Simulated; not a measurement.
**Single-point calculation of Ta16O31F (charge +1) (part 2 of 3)**

Ta16O31F (defect cell, 48 atoms in the cell, total charge +1); DFT PBE, scalar-relativistic, plane waves, PAW, spin-polarised; cutoff 420 eV, 2×2×2 k-mesh, Gaussian smearing of 0.05 eV, collinear spins. The structure derives from a Materials Project entry.

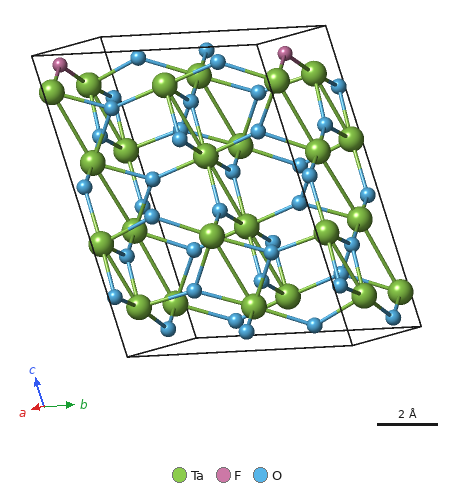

*The structure as given in the input (ball-and-stick view of the cell of the calculation, seen at an oblique angle). An atom can appear more than once, as a periodic image.*

```
WARN: the starting moments were not kept: the SCF closed with an absolute magnetisation of 3.2e-6 μB, where they sum to 0.8 μB in size (4 sites). That is at most 0.1 of that sum. Measured as dr2_m measures the in/out step, that magnetisation stands 1.8e-13 eV from none, at or under the dr2_threshold of 1.0e-7 eV: it is no larger than a step whose dr2_m would equal this threshold. The system may hold no moment; this SCF shows only that its start led to no more than that. To try another start: raise the starting moments (crystal.atoms[].spin, magnetization.per_species, magnetization.initial_magnetization, or on a non-collinear deck that types none of these the spinor_matrix: blocks that start its atoms; where the total moment is fixed, keep their sum and leave initial_magnetization as it is; typed ones take the place of any that the run laid by itself, positive ones on a crystal's lanthanoids without a Hubbard term where scf.initial_density.shell_occupations: [] is typed) or, if the notice of its spin-set hold's release reads "site moments contracting" or "site moments show no strong build", lengthen the hold (scf.mixing.spin_hold: { on: { confirm: 4 } }). Each may lead to a state that holds a moment. A second SCF, from the converged charge density, with the starting moments and any scf.initial_density.shell_occupations laid on it anew, would have followed, and was not run: the deck does not ask for one (magnetization.retry_lost_moments is false, the default). To let it run, set magnetization.retry_lost_moments: true and run the deck again, where that key's refused combinations let it; where memory then withholds it, that run's warning says so.
SCF converged after 19 iterations
Magnetization: -0.0000 μB (200.0000 up, 200.0000 down)
Absolute magnetization: 0.0000 μB (∫|ρ↑−ρ↓|, with the PAW one-centre terms)
Spin contamination: 0.0000 ħ² per cell (⟨S²⟩ above its minimum at these occupations)
Per-site moments (μB) at R_I (Å): [(7.758417585256538e-8, 0.7888367064344779), (4.075018660511367e-9, 0.8212439217755048), (-6.864798116741485e-8, 0.8356766251211242), (6.999807664756519e-9, 0.8157981864961411), (4.9587225299772565e-8, 0.819243563071318), (-1.4135318144430764e-7, 0.8351097713214832), (-8.669148981638498e-8, 0.833076813006162), (-7.598355811770496e-9, 0.8329560699848347), (-9.080262092330312e-8, 0.8309548721075048), (-5.1849952903716844e-8, 0.8404306355893004), (2.6276565440834163e-9, 0.841042465091074), (9.147268241322003e-8, 0.8385381811963515), (-6.44507976674701e-8, 0.8380218006705387), (-3.750225598308181e-8, 0.826046826179232), (-8.112604059799833e-8, 0.8369616473049463), (7.573530485854912e-8, 0.8382993922069826), (-8.358654414877078e-9, 0.8827971452474439), (2.9081479724391488e-8, 0.8386813392956379), (-2.0058360855408736e-8, 0.8356766251211242), (3.77189952835312e-9, 0.8157981864961411), (1.8321695249913602e-8, 0.8468439996935688), (-2.714806597799663e-9, 0.8351097713214832), (9.645755647325166e-9, 0.833076813006162), (-1.0056113201599766e-8, 0.8359827408345089), (3.4276280590705245e-8, 0.7888367064344779), (6.174985607036523e-9, 0.8212439217755048), (-1.2962763467255828e-8, 0.8383563865372357), (1.7637864658914816e-8, 0.826046826179232), (3.005346067340897e-8, 0.819243563071318), (9.762891271073666e-9, 0.8392688278727582), (2.7367897750892862e-9, 0.8361799347036396), (-2.02528167361618e-8, 0.8329560699848347), (-6.583568514402389e-9, 0.8390600315834633), (3.082096600538299e-9, 0.8380218006705387), (2.3875720977349835e-8, 0.8361386258876088), (-6.062344419877202e-9, 0.838719867985859), (-1.79931765760163e-8, 0.8382993922069826), (7.662818068483954e-9, 0.8404306355893004), (9.332520938763824e-9, 0.8432338845368506), (2.386671488613864e-8, 0.8377817651961355), (2.8139739736301153e-8, 0.8359274710866562), (1.048589707807054e-8, 0.8441022869840419), (4.545826681587074e-9, 0.841042465091074), (-7.0482170891291066e-9, 0.8385381811963515), (-1.0849363324532961e-8, 0.8391047664522199), (1.867712628645848e-8, 0.8349954953557748), (-4.7197455171282596e-9, 0.8369616473049463), (-3.33870864834095e-9, 0.8392809301739728)]
Free energy (F): -177371.614970 eV
Harris-Foulkes:  -177371.614970 eV  (|F-HF|=1.16e-8)
Internal energy: -177371.593151 eV  (E = F + TS)
E sigma→0 (E₀):  -177371.604060 eV
Entropy (-TS):   -0.021819 eV (-0.455 meV/atom)
Fermi energy:    13.274920 eV
--- Per-component energies (eV) ---
  E_band       = -2855.130646
  E_kinetic    = 11458.423496
  E_local      = -23258.792404  (includes V_loc(G=0)·N_el)
  E_nonlocal   = 1782.577661
  E_hartree    = 8199.764392
  E_xc         = -5839.484832
  E_vxc        = -6255.297232  (∫ρ·V_xc dr)
  E_paw        = -139448.460610  (= ΣΔE_a)
  E_vpaw       = -2981.650093  (= ΣTr[D̂ρ^β])
  E_aug_tail   = 0.082448  (compensation charges beyond the density's cutoff)
  E_ewald      = -30265.703301
  E_smearing   = -0.021819  (= −TS)
  E_closure    = -0.000000  (closes the sum)
  E_deformation_potential = 19.144731  (in the stress; not in F)
  Σ components = -177371.614970   (vs F -177371.614970, Δ=0.00e0)
--- Forces (eV/Å), atoms counted from 1 ---
  atom   1  Ta     0.07282540    -0.05546745     0.04464392
  atom   2  Ta     0.07105232    -0.03487364     0.08037813
  atom   3  Ta    -0.00371967    -0.03335764    -0.02529424
  atom   4  Ta    -0.08103973     0.07399091    -0.04332132
  atom   5  Ta     0.05733969    -0.06456689    -0.06527221
  atom   6  Ta     0.04358166    -0.01145653     0.03523393
  atom   7  Ta    -0.01662678     0.00266880     0.02692192
  atom   8  Ta     0.01048474     0.00515853    -0.01756230
  atom   9  Ta     0.00965968    -0.04631191    -0.00823998
  atom  10  Ta     0.01327758     0.01259694     0.09550238
  atom  11  Ta     0.04256130     0.01928268    -0.07198033
  atom  12  Ta     0.00850658    -0.02540507     0.02282891
  atom  13  Ta     0.00400470     0.01988945     0.01579735
  atom  14  Ta    -0.06734109     0.02774178    -0.00585365
  atom  15  Ta    -0.00217424     0.02383071    -0.00005093
  atom  16  Ta    -0.00849073    -0.03617767    -0.00794943
  atom  17  F      0.03064911    -0.02356083     0.01203744
  atom  18  O     -0.02035517     0.00496952    -0.06977566
  atom  19  O      0.03143014    -0.01061430    -0.01558262
  atom  20  O      0.01021423    -0.02642848    -0.01192402
  atom  21  O      0.00950554    -0.01934748     0.05661894
  atom  22  O      0.02631451    -0.03260171    -0.03734997
  atom  23  O      0.00574517    -0.00023162    -0.00982915
  atom  24  O     -0.02628254    -0.01492218    -0.00928211
  atom  25  O     -0.07836555     0.07577729     0.02355083
  atom  26  O     -0.03303860     0.02678224    -0.02517421
  atom  27  O     -0.00797680     0.04239947     0.00145427
  atom  28  O      0.02588776    -0.01244910     0.02434960
  atom  29  O     -0.05903080     0.07836945     0.01298033
  atom  30  O     -0.01749713     0.02646716     0.02204082
  atom  31  O      0.01536985     0.00830033     0.01769370
  atom  32  O     -0.01532326     0.01172225     0.00066107
  atom  33  O     -0.00514602     0.01415752    -0.01767423
  atom  34  O     -0.01273399    -0.01473199    -0.04989568
  atom  35  O     -0.05553891    -0.02318149    -0.02372431
  atom  36  O      0.01862573    -0.01417808    -0.00405605
  atom  37  O      0.02530375     0.02762659     0.03089594
  atom  38  O     -0.06197363    -0.03041906     0.01615758
  atom  39  O     -0.08205689    -0.07206878    -0.03553500
  atom  40  O     -0.04186657    -0.07256770     0.00238608
  atom  41  O      0.03675225     0.07648321    -0.02935586
  atom  42  O      0.03876059     0.04297027     0.03527504
  atom  43  O      0.04067453     0.05803224     0.00612426
  atom  44  O     -0.00773660     0.00511791    -0.01583380
  atom  45  O     -0.02371412    -0.04514044    -0.01157351
  atom  46  O      0.07762467     0.05404464     0.02138032
  atom  47  O     -0.00960848    -0.03702877    -0.02589747
  atom  48  O      0.01151447     0.01866440     0.03306438
  max |Σ_I F_I| component: 4.45e-5 eV/Å
--- Band table (eV; the first three rows and the last of 16) ---
  k-point 0 ↑: bands = ["-56.5784", "-56.5480", "-56.5350", "-56.5314", "-56.5035", "-56.4804", "-56.4621", "-56.4406", "-56.4362", "-56.4343", "-56.4092", "-56.4004", "-56.1216", "-56.0911", "-56.0393", "-55.9957", "-23.5793", "-23.4903", "-23.4581", "-23.4506", "-23.2963", "-23.2441", "-23.2378", "-23.2360", "-23.2201", "-23.1723", "-23.1700", "-23.1659", "-23.1572", "-23.1566", "-23.1551", "-23.1372", "-23.1035", "-23.0948", "-23.0817", "-23.0746", "-23.0264", "-23.0207", "-23.0180", "-23.0010",
      "-22.9802", "-22.9628", "-22.9339", "-22.9214", "-22.9081", "-22.9013", "-22.8966", "-22.8675", "-22.8606", "-22.8578", "-22.8472", "-22.8360", "-22.8092", "-22.7789", "-22.7725", "-22.7003", "-22.6902", "-22.6330", "-22.6089", "-22.5697", "-22.5083", "-22.4209", "-22.2331", "-21.9864", "-13.2931", "-7.7426", "-7.3124", "-7.2889", "-7.1332", "-7.0315", "-7.0069", "-6.9950", "-6.9890", "-6.9867", "-6.8745", "-6.8096", "-6.8031", "-6.7760", "-6.7216", "-6.6343",
      "-6.5252", "-6.3579", "-6.3342", "-6.3107", "-6.3046", "-6.3004", "-6.2743", "-6.0873", "-6.0738", "-6.0435", "-6.0184", "-6.0017", "-5.8476", "-5.8251", "-5.8238", "-5.6876", "3.4158", "4.0779", "4.2569", "4.2803", "4.4540", "4.8336", "4.8364", "4.9839", "5.0233", "5.1099", "5.1708", "5.1836", "5.1930", "5.2213", "5.2325", "5.2551", "5.2658", "5.3061", "5.3491", "5.4238", "5.4599", "5.6179", "5.6675", "5.9934",
      "6.0932", "6.0998", "6.1504", "6.1952", "6.2483", "6.3245", "6.4442", "6.5416", "6.7063", "6.8780", "6.8955", "6.9177", "6.9456", "6.9639", "6.9809", "7.0610", "7.0950", "7.2427", "7.2463", "7.2551", "7.2666", "7.2710", "7.2961", "7.3692", "7.4296", "7.5519", "7.6896", "7.7132", "7.7171", "7.7450", "7.7604", "7.7783", "7.8000", "7.9316", "8.0025", "8.0577", "8.0691", "8.1213", "8.1468", "8.1725",
      "8.1933", "8.2196", "8.2417", "8.2471", "8.2698", "8.2810", "8.3208", "8.3871", "8.4145", "8.4383", "8.6357", "8.6535", "8.7699", "8.7945", "8.8415", "8.9322", "9.0352", "9.0571", "9.0922", "9.1073", "9.1486", "9.2120", "9.2380", "9.2796", "9.2944", "9.3091", "9.3450", "9.3790", "9.5855", "9.6321", "9.7298", "10.1099", "11.5956", "11.7237", "11.7838", "11.9992", "12.7819", "12.8341", "12.8467", "12.8506",
      "13.0379", "13.5103", "13.6381", "13.7326", "13.7596", "13.8044", "13.8923", "13.9331", "14.0046", "14.0155", "14.1087", "14.2084", "14.2342", "14.3120", "14.3402", "14.6777", "14.8925", "14.9593", "15.0332", "15.0760", "15.1385", "15.2430", "15.3735", "15.3789", "15.4295", "15.4360", "15.4787", "15.5255", "15.5589", "15.5646", "15.6645", "15.8481", "15.9117", "16.0963", "16.2255", "16.3468", "16.9376", "17.2508", "17.2792", "17.3143",
      "17.3864", "17.4201", "17.6037", "17.7200", "17.7836", "17.8418", "17.8795", "17.9194", "17.9259"]
```

Cost: the run behind this (48 atoms in its input) took 5.6 min (wall time) on 4 threads of Intel Xeon Platinum 8259CL (Skylake/Cascade Lake), with a peak memory of 3.7 GiB. Command: `dft run input.yaml --threads 4 --pin off --max-ram 10240MiB --backend cpu --events-out ev --progress --plain --runs-dir out`. The host was shared, so the time is rough. The program was a development build.
